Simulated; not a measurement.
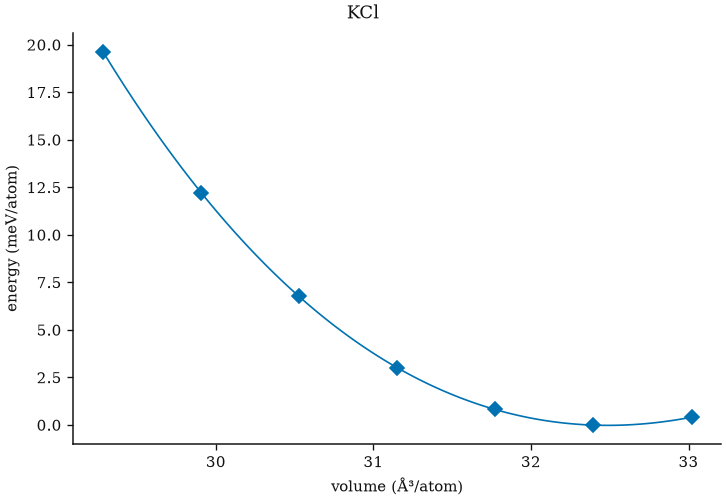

The picture above shows the energy against volume for KCl, space group Fm-3m (No. 225).

Starting cell:
```xyz
2
Lattice="0.0000 3.1465 3.1465 3.1465 0.0000 3.1465 3.1465 3.1465 0.0000" Properties=species:S:1:pos:R:3 pbc="T T T"
K     0.0000    0.0000    0.0000
Cl    3.1465    3.1465    3.1465
```

Calculation: plane-wave DFT, no spin polarisation; energies at scaled volumes of the given cell, shape and fractions fixed, counted from the fit's minimum, third-order Birch-Murnaghan fit. Level: PBE.

- k mesh: 7×7×7
- occupations: Fermi–Dirac
- smearing width: 0.05 eV
- potentials: built-in PAW
- wave cutoff: 420 eV
- density cutoff: 1680 eV

This calculation gives: equilibrium volume 32.49 Å³/atom and bulk modulus 16.3 GPa.

Now Cl is replaced by F on all its sites, which gives KF in the same structure. The second calculation uses k mesh 9×9×9. Predict the effect.

The equilibrium volume falls from 32.49 to 19.91 Å³/atom (−39 %) and the bulk modulus rises from 16.3 to 29.0 GPa (+78 %).

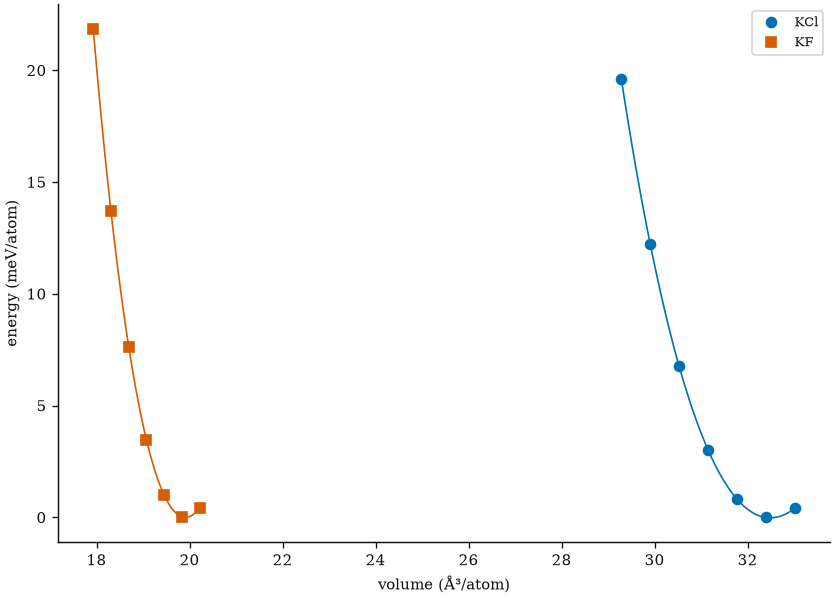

The two results together.

V0 and the bulk modulus come from third-order Birch–Murnaghan fits.

Time and hardware: of two timed runs behind this (PBE equation of state; inputs of 2 atoms), the shorter needed 6.7 s of wall time and the longer 7.6 s, on one thread of Intel Xeon at 2.3 GHz. The hosts were shared, so the times are rough. The program was a development build.
